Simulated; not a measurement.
## Single-point calculation of Ge2Sb2Te5

Ge2Sb2Te5 (C2/m, 9 atoms in the cell), computed with DFT PBEsol, scalar-relativistic, plane waves, PAW, no spin polarisation.

The structure derives from a Materials Project entry. It belongs to a series of runs on one base structure; here: strain +0.0150 x Voigt [0, 1, 0, 0, 0, 0], atoms carried along. Figures and captions count atoms from 1; the log counts them from 0 in places.

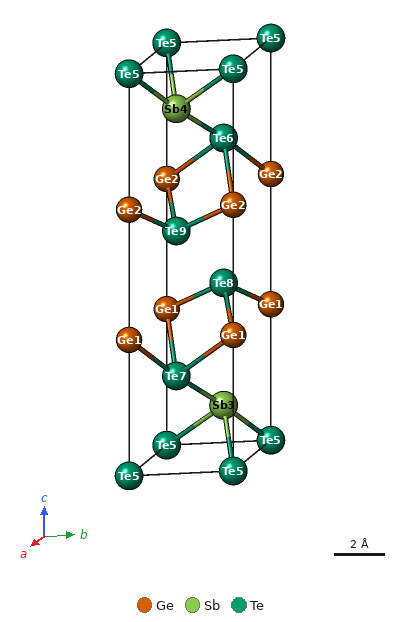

*The input geometry (ball-and-stick view of the cell of the calculation, seen slightly off an axis; atoms are numbered from 1 in the order of the input). An atom can appear more than once, as a periodic image.*

Near neighbours in the periodic cell (some may lie outside the picture): Ge has 6 Te at 2.82 to 3.20 Å; Sb has 6 Te at 3.00 to 3.17 Å; Te has 6 Sb at 3.15 to 3.17 Å; Te has 3 Ge at 3.18 to 3.20 Å and 3 Sb at 3.00 to 3.02 Å; Te has 3 Ge at 2.82 to 2.84 Å.

**The input**
```yaml
crystal:
  lattice:
    - [4.2017340711, 0.0, 0.0]
    - [-2.1008670355, 3.6933905722, 0.0]
    - [0.0, 0.0, 17.1060849616]
  atoms:
    - { symbol: Ge, position: [0.0, 0.0, 0.3381076066] }
    - { symbol: Ge, position: [0.0, 0.0, 0.6618923934] }
    - { symbol: Sb, position: [0.3333333333, 0.6666666667, 0.1166940745] }
    - { symbol: Sb, position: [0.6666666667, 0.3333333333, 0.8833059255] }
    - { symbol: Te, position: [0.0, 0.0, 0.0] }
    - { symbol: Te, position: [0.3333333333, 0.6666666667, 0.7810582628] }
    - { symbol: Te, position: [0.6666666667, 0.3333333333, 0.2189417372] }
    - { symbol: Te, position: [0.3333333333, 0.6666666667, 0.4206821731] }
    - { symbol: Te, position: [0.6666666667, 0.3333333333, 0.5793178269] }
basis:
  ecutwfc: 420
kpoints:
  mp_grid: { grid: [12, 12, 4] }
hamiltonian:
  xc: pbesol
scf:
  occupations: { method: gaussian, width: 0.15 }
output:
  forces: true
  stress: true
  eigenvalues: true
```

Machine: 2 threads of Intel Xeon (Granite Rapids), 192 GiB of memory available, shared host.

Launched with:
```bash
dft run input.yaml --threads 2 --pin off --max-ram 5120MiB --backend cpu --events-out ev --progress --plain --runs-dir out
```

**Output**
```
Engine: dft, x86_64-unknown-linux-gnu
Pseudopotentials: kind: paw
Pseudopotential: Ge, paw, valence charge 14, recommended cutoff 420 eV (normal), Ge.paw
Pseudopotential: Sb, paw, valence charge 15, recommended cutoff 420 eV (normal), Sb.paw
Pseudopotential: Te, paw, valence charge 16, recommended cutoff 420 eV (normal), Te.paw
Functional definition: PBEsol
  exchange = pbesol_x
  correlation = pbesol_c
Crystal: 9 atoms, lattice volume = 265.463 Å³
Basis set: ecut = 420 eV, 5151 PW (Γ), exchange–correlation on 60×60×240 points (8 copies of the dense FFT grid, shifted against one another)
Bands: 83, of which v1, the nominal top of the filled ones, is band 69 counted from 1 (68 counted from 0)
Symmetry: 4 space group operations
Space group: C2/m (ITA 12), of the structure as read, at distance tolerance 6.4e-5 Å
k-points: 164 of 576
Non-local potential: Ge, projectors of the file, l = 0: 2, l = 1: 2, l = 2: 3, l = 3: 1
Non-local potential: Sb, projectors of the file, l = 0: 2, l = 1: 2, l = 2: 2, l = 3: 2
Non-local potential: Te, projectors of the file, l = 0: 2, l = 1: 2, l = 2: 2, l = 3: 2
PAW form: soft (Blöchl's): semilocal exchange-correlation on the pseudo side does not see the compensation charge
PAW frozen core: Ge, regenerated for the run's functional, and the local potential with it (the file was generated under x = pbe(κ = 0.804, μ = 0.2195149727645171), c = pbe(β = 0.06672455060314922))
PAW frozen core: Sb, regenerated for the run's functional, and the local potential with it (the file was generated under x = pbe(κ = 0.804, μ = 0.2195149727645171), c = pbe(β = 0.06672455060314922))
PAW frozen core: Te, regenerated for the run's functional, and the local potential with it (the file was generated under x = pbe(κ = 0.804, μ = 0.2195149727645171), c = pbe(β = 0.06672455060314922))
PAW one-centre angular grid: Ge, 590 points (default); XC on 64 Gauss nodes
PAW one-centre angular grid: Sb, 590 points (default); XC on 64 Gauss nodes
PAW one-centre angular grid: Te, 590 points (default); XC on 64 Gauss nodes
Initial density: superposition of atomic densities (neutral atoms: chi_scale 0, normalization atom), corrected by the library's trained network
Initial wavefunctions: pseudopotential atomic-orbital guess
Functional: x = pbesol(κ = 0.804, μ = 0.12345679012345678), c = pbesol(β = 0.046)
SCF iter   1: F=—  HF=-55831.550023 eV  |F-HF|=—  |Δ(HF+E_count)|=         —  Δρ=2.78e-3  dr2=1.05e-1  ethr=1.77e-3  ⟨swp⟩=7.1  Hψ=53064  notcnv=0
preconditioner: auto → LDOS  [metal: Δε(μ)=0.011 eV  Ē_g=8.355 eV  σ=0.150 eV  W_gap=0.04  n_scr=66 (ndim 8)  ℏωp=15.8 eV  f_vac=0.010  D(μ)=0.88/eV (n_scr^D=4)  β→1.0]
SCF iter   2: F=—  HF=-55831.564629 eV  |F-HF|=—  |Δ(HF+E_count)|=   1.46e-2  Δρ=2.91e-3  dr2=4.71e-1  ethr=7.64e-5  ⟨swp⟩=2.0  Hψ=26564  notcnv=0  defer=426
preconditioner: auto → Kerker (q_TF=auto, 2.446 Å⁻¹)  [metal: Δε(μ)=0.010 eV  Ē_g=8.361 eV  σ=0.150 eV  W_gap=0.04  n_scr=66 (ndim 8)  ℏωp=15.8 eV  f_vac=0.007  D(μ)=1.16/eV (n_scr^D=4)  β→0.5]
SCF iter   3: F=—  HF=-55831.529946 eV  |F-HF|=—  |Δ(HF+E_count)|=   3.47e-2  Δρ=8.58e-4  dr2=5.19e-3  ethr=7.64e-5  ⟨swp⟩=2.0  Hψ=15217  notcnv=0  defer=426
SCF iter   4: F=—  HF=-55831.529765 eV  |F-HF|=—  |Δ(HF+E_count)|=   1.80e-4  Δρ=2.19e-4  dr2=1.52e-4  ethr=3.76e-6  ⟨swp⟩=2.0  Hψ=17758  notcnv=0  defer=426
SCF iter   5: F=—  HF=-55831.529715 eV  |F-HF|=—  |Δ(HF+E_count)|=   5.07e-5  Δρ=8.77e-5  dr2=4.13e-5  ethr=1.10e-7  ⟨swp⟩=2.0  Hψ=19996  notcnv=0  defer=426
SCF iter   6: F=—  HF=-55831.529580 eV  |F-HF|=—  |Δ(HF+E_count)|=   1.35e-4  Δρ=3.72e-5  dr2=8.82e-6  ethr=2.99e-8  ⟨swp⟩=2.0  Hψ=19193  notcnv=0  defer=13
SCF iter   7: F=—  HF=-55831.529578 eV  |F-HF|=—  |Δ(HF+E_count)|=   1.35e-6  Δρ=1.96e-5  dr2=2.24e-6  ethr=6.39e-9  ⟨swp⟩=2.0  Hψ=18314  notcnv=0  defer=13
SCF iter   8: F=—  HF=-55831.529578 eV  |F-HF|=—  |Δ(HF+E_count)|=   2.28e-7  Δρ=6.51e-6  dr2=1.70e-7  ethr=1.62e-9  ⟨swp⟩=2.0  Hψ=18329  notcnv=0  defer=13
SCF iter   9: F=-55831.529578 eV  HF=-55831.529578 eV  |F-HF|=1.98e-9  |Δ(HF+E_count)|=   2.57e-8  Δρ=1.75e-6  dr2=1.33e-8  ethr=7.25e-11  ⟨swp⟩=10.2  Hψ=60932  notcnv=0
SCF 1 converged in 9 iterations: F = -55831.529578 eV  dr2 = 1.33e-8
  greatest PAW one-centre occupation: 0.998 electrons in one spin orbital (limit 2), on the Ge atom at site 1 (counted from 0), in its partial waves of l = 2
```

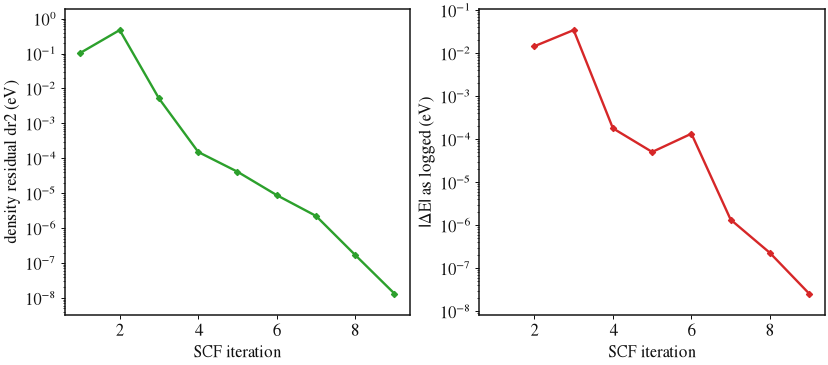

*Convergence of the self-consistent field: density residual dr2 and size of the energy change against the SCF iteration.*

The residual comes down, with one marked jump up, by a factor of about 4, at step 2.

```
SCF converged after 9 iterations
Free energy (F): -55831.529578 eV
Harris-Foulkes:  -55831.529578 eV  (|F-HF|=1.98e-9)
Internal energy: -55831.518723 eV  (E = F + TS)
E sigma→0 (E₀):  -55831.524150 eV
Entropy (-TS):   -0.010855 eV (-1.206 meV/atom)
Fermi energy:    9.573763 eV
--- Per-component energies (eV) ---
  E_band       = -1902.648805
  E_kinetic    = 1536.731216
  E_local      = -14029.003705  (includes V_loc(G=0)·N_el)
  E_nonlocal   = 19.194158
  E_hartree    = 7453.934962
  E_xc         = -1041.505753
  E_vxc        = -842.689724  (∫ρ·V_xc dr)
  E_paw        = -35869.540440  (= ΣΔE_a)
  E_vpaw       = -3494.753607  (= ΣTr[D̂ρ^β])
  E_aug_tail   = -0.000363  (compensation charges beyond the density's cutoff)
  E_ewald      = -13905.702460
  E_core_change = 4.373662  (= ΣΔE_core)
  E_smearing   = -0.010855  (= −TS)
  E_closure    = -0.000000  (closes the sum)
  Σ components = -55831.529578   (vs F -55831.529578, Δ=0.00e0)
--- Forces (eV/Å), atoms counted from 1 ---
  atom   1  Ge     0.00000000     0.00515046     0.05085135
  atom   2  Ge    -0.00000000    -0.00515046    -0.05085135
  atom   3  Sb    -0.00000000    -0.01256773     0.01952884
  atom   4  Sb     0.00000000     0.01256773    -0.01952884
  atom   5  Te    -0.00000000     0.00000000     0.00000000
  atom   6  Te     0.00000000     0.00245603     0.06633015
  atom   7  Te    -0.00000000    -0.00245603    -0.06633015
  atom   8  Te    -0.00000000    -0.02354433    -0.05182482
  atom   9  Te     0.00000000     0.02354433     0.05182482
  max |Σ_I F_I| component: 2.78e-28 eV/Å
--- Stress (GPa, compression-positive) ---
       -0.479460      -0.000000      -0.000000
       -0.000000      -1.294055      -0.314388
       -0.000000      -0.314388      -0.633984
  P = ⅓ Tr σ = -0.8025 GPa (-8.025 kbar)
--- Band table (eV; the first three rows and the last of 164) ---
  k-point 0: bands = ["-27.7803", "-27.7803", "-27.7800", "-27.7800", "-27.7783", "-27.7783", "-27.7766", "-27.7766", "-27.7750", "-27.7749", "-27.5828", "-27.5741", "-27.5716", "-27.5379", "-27.5378", "-27.3593", "-27.3589", "-27.3583", "-27.3582", "-27.3418", "-27.3406", "-27.3369", "-27.3360", "-27.3333", "-27.3320", "-20.1668", "-20.1659", "-20.1654", "-20.1648", "-20.1642", "-20.1638", "-20.1621", "-20.1619", "-20.1607", "-20.1603", "-15.2572", "-15.2572", "-15.2558", "-15.2558", "-15.2455", "-15.2455", "-15.2452", "-15.2452", "-15.2418", "-15.2417", "-4.0517", "-3.6677", "-3.2323", "-2.4491", "-2.3875", "0.2220", "1.3075", "3.0439", "3.3095", "6.7726", "7.2451", "7.2892", "7.3623", "7.4324", "7.4466", "7.7939", "7.8424", "7.8700", "7.9343", "8.1182", "8.1803", "8.2444", "8.5478", "9.4077", "9.5995", "9.6445", "10.1133", "10.4691", "10.6044", "10.6749", "11.2459", "11.3810", "11.4725", "11.7527", "12.0045", "12.0709", "13.4981", "14.5193"]
  k-point 1: bands = ["-27.7803", "-27.7803", "-27.7800", "-27.7800", "-27.7783", "-27.7783", "-27.7766", "-27.7766", "-27.7750", "-27.7750", "-27.5828", "-27.5741", "-27.5716", "-27.5379", "-27.5378", "-27.3593", "-27.3589", "-27.3583", "-27.3582", "-27.3418", "-27.3406", "-27.3369", "-27.3360", "-27.3333", "-27.3320", "-20.1668", "-20.1659", "-20.1654", "-20.1648", "-20.1642", "-20.1638", "-20.1621", "-20.1619", "-20.1607", "-20.1603", "-15.2572", "-15.2572", "-15.2558", "-15.2558", "-15.2455", "-15.2455", "-15.2452", "-15.2452", "-15.2418", "-15.2417", "-4.0452", "-3.7009", "-3.1441", "-2.6751", "-2.2094", "0.1555", "1.4384", "2.7509", "3.5458", "6.6655", "7.2449", "7.2894", "7.3745", "7.4323", "7.5935", "7.7734", "7.8213", "7.9108", "7.9778", "8.0875", "8.1386", "8.1535", "8.5897", "9.4100", "9.6141", "9.6702", "10.1264", "10.4084", "10.5318", "10.6590", "11.3350", "11.4711", "11.5049", "11.7764", "11.9391", "11.9912", "13.5107", "14.5008"]
  k-point 2: bands = ["-27.7803", "-27.7803", "-27.7800", "-27.7800", "-27.7783", "-27.7783", "-27.7766", "-27.7766", "-27.7750", "-27.7749", "-27.5828", "-27.5741", "-27.5716", "-27.5379", "-27.5378", "-27.3593", "-27.3589", "-27.3583", "-27.3582", "-27.3418", "-27.3406", "-27.3369", "-27.3360", "-27.3333", "-27.3320", "-20.1668", "-20.1659", "-20.1654", "-20.1648", "-20.1642", "-20.1638", "-20.1621", "-20.1619", "-20.1607", "-20.1603", "-15.2572", "-15.2572", "-15.2558", "-15.2558", "-15.2455", "-15.2455", "-15.2452", "-15.2452", "-15.2418", "-15.2417", "-4.0380", "-3.7300", "-2.9851", "-2.8806", "-2.1269", "0.0959", "1.5859", "2.5381", "3.6787", "6.5787", "7.2450", "7.2895", "7.3765", "7.4322", "7.7572", "7.8073", "7.8272", "7.9268", "7.9553", "8.0300", "8.0680", "8.1110", "8.6207", "9.4107", "9.6326", "9.6981", "10.1403", "10.3488", "10.4657", "10.6480", "11.3711", "11.5588", "11.6888", "11.7618", "11.8427", "11.8669", "13.5242", "14.4841"]
  k-point 163: bands = ["-27.7805", "-27.7805", "-27.7801", "-27.7801", "-27.7777", "-27.7777", "-27.7748", "-27.7748", "-27.7747", "-27.7747", "-27.5819", "-27.5744", "-27.5721", "-27.5374", "-27.5362", "-27.3588", "-27.3582", "-27.3568", "-27.3562", "-27.3431", "-27.3408", "-27.3386", "-27.3360", "-27.3313", "-27.3309", "-20.1688", "-20.1686", "-20.1646", "-20.1639", "-20.1619", "-20.1617", "-20.1609", "-20.1609", "-20.1594", "-20.1591", "-15.2579", "-15.2579", "-15.2555", "-15.2555", "-15.2467", "-15.2467", "-15.2452", "-15.2452", "-15.2398", "-15.2398", "-2.4665", "-2.3004", "-1.8560", "-1.7876", "-1.4636", "-0.0996", "0.0460", "1.2423", "1.2623", "4.1768", "4.2035", "4.7485", "4.7544", "5.0460", "5.7345", "5.7845", "6.2597", "6.3552", "6.5734", "6.8889", "8.1073", "8.1375", "8.3964", "8.7269", "10.1354", "10.1408", "10.5495", "11.3966", "12.3119", "12.3980", "12.8644", "12.9568", "13.0639", "13.2400", "13.7160", "13.7993", "14.1694", "14.1868"]
```

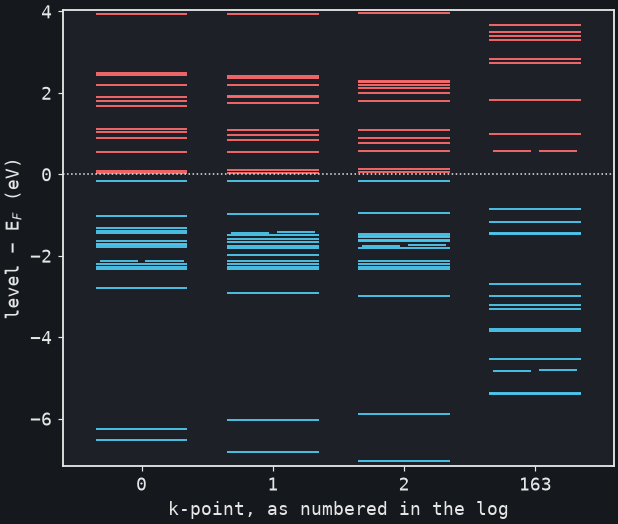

*Kohn–Sham levels near the Fermi level (dotted) at the few k-points that the log prints; levels within 0.02 eV of each other stand side by side.*

The system is metallic on the full mesh.

**Results in brief**

- outcome: converged
- space group (tolerance 0.01 Å): C2/m (12)
- electrons treated: 138
- free energy: −55831.5296 eV
- Fermi energy: 9.574 eV
- gap on the k-point mesh: none (metallic)
- pressure: −0.80 GPa
- largest force (length of the vector): 0.066 eV/Å
- wall time: 53 s (CPU time 1.7 min)
- peak memory: 2.3 GiB
